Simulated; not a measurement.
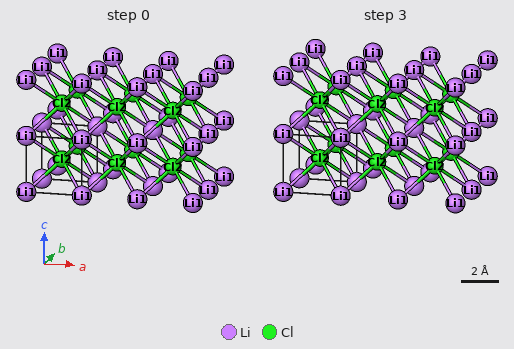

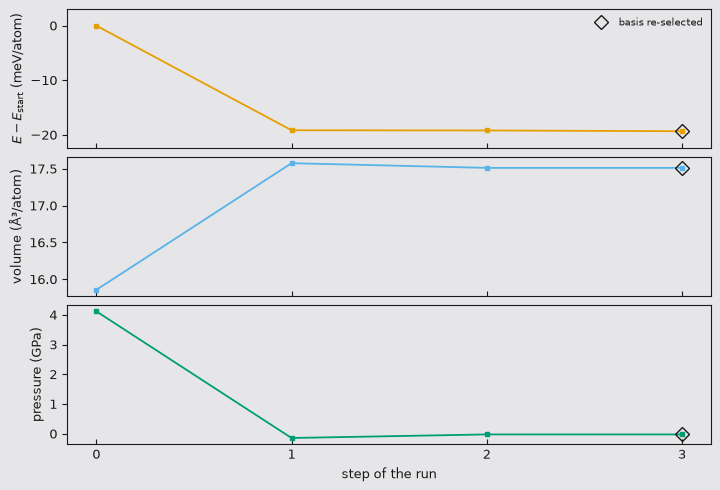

First and last geometry of a relaxation of a crystal of LiCl (a generated structure, set up in Pm-3m), with the history of the run. The picture is a ball-and-stick view of the cell of the calculation, repeated 3 × 2 × 2 with one cell outlined, seen slightly off an axis.

Case: Br → Cl, Rb → Li on all its sites, cell and atoms relaxed.

Computed with DFT r2SCAN, scalar-relativistic, plane waves, PAW.

Input
```yaml
crystal:
  lattice:
    - [3.1652797508, 0.0, 0.0]
    - [0.0, 3.1652797508, 0.0]
    - [0.0, 0.0, 3.1652797508]
  atoms:
    - { symbol: Li, position: [0.0, 0.0, 0.0] }
    - { symbol: Cl, position: [0.5, 0.5, 0.5] }
basis:
  ecutwfc: 500
kpoints:
  mp_grid: { grid: [8, 8, 8] }
hamiltonian:
  xc: r2scan
scf:
  occupations: { method: gaussian, width: 0.02 }
output:
  forces: true
  stress: true
  eigenvalues: true
relax:
  adjacent_minimum: "off"
  f_tol: 0.01
  max_steps: 60
  cell: { stress_tol: 0.1 }
```

**What do the curves and the structures tell?**

It converged. The atoms keep their places relative to the cell (all moves are under 0.005 Å). The drawn cell changes as follows: a = b = c 3.165 → 3.272 Å (+3.4 %); the volume changes by +10.4 %. Near-neighbour distances that change, for instance: Li1–Cl2 2.741 → 2.834 Å. The space group stays Pm-3m (No. 221). Over 2 accepted moves (3 points after the start) the energy falls by 19.3 meV per atom. All forces vanish by symmetry, so only the cell relaxes. Pressure: 4.12 GPa at the start and −0.02 GPa at the end. The SCF was repeated once at an unchanged geometry on a basis and grid sized afresh for the cell, which shifted the energy by 0.1 meV per atom at most.

Time and hardware: the r2SCAN cell relaxation behind this (2 atoms in its input) took 13 s of wall time on one thread (processor not recorded). The program was a development build.
